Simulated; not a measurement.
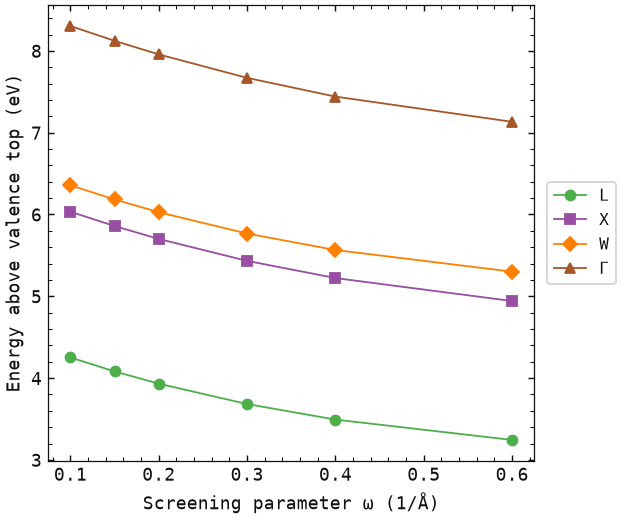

Lowest conduction level at each named k point, counted from the valence-band top at L.

System: rocksalt RbH, space group Fm-3m (No. 225), 2 atoms in the primitive cell; cubic a = 6.037 Å. The screening parameter of a hybrid of HSE form with 25 % short-range exact exchange is varied; a larger ω cuts the exact exchange off at shorter range. Method: built-in PAW, no spin polarisation, no spin-orbit coupling, 4×4×4 k mesh, 420 eV cutoff.

How does each level move from ω = 0.1 Å⁻¹ to ω = 0.6 Å⁻¹?

L falls by 1.01 eV, X falls by 1.09 eV, W falls by 1.06 eV and Γ falls by 1.17 eV.

Which of these conduction levels is lowest, and does that change?

The lowest is the one at L, over the whole range, so among these points the gap stays direct.

The values:
| screening | L (eV) | X (eV) | W (eV) | Γ (eV) |
| --- | --- | --- | --- | --- |
| ω = 0.1 Å⁻¹ | 4.25 | 6.03 | 6.36 | 8.30 |
| ω = 0.15 Å⁻¹ | 4.08 | 5.86 | 6.18 | 8.12 |
| ω = 0.2 Å⁻¹ | 3.93 | 5.70 | 6.03 | 7.96 |
| ω = 0.3 Å⁻¹ | 3.68 | 5.43 | 5.77 | 7.67 |
| ω = 0.4 Å⁻¹ | 3.49 | 5.22 | 5.57 | 7.44 |
| ω = 0.6 Å⁻¹ | 3.24 | 4.94 | 5.30 | 7.13 |

The k mesh is coarse, so the values aren't converged, least of all with exact exchange. The PAW data sets were made with another functional.

Cost: 6 timed runs behind this (inputs of 2 atoms) took 2.9 to 3 s of wall time each (median 2.9 s), on 2 threads of Intel Xeon 6975P-C (Granite Rapids). Launch command: `dft run input.yaml --threads 2 --pin off --max-ram 5632MiB --backend cpu --events-out ev --progress --plain --runs-dir out`. The hosts were shared, so the times are rough. The program was a development build.
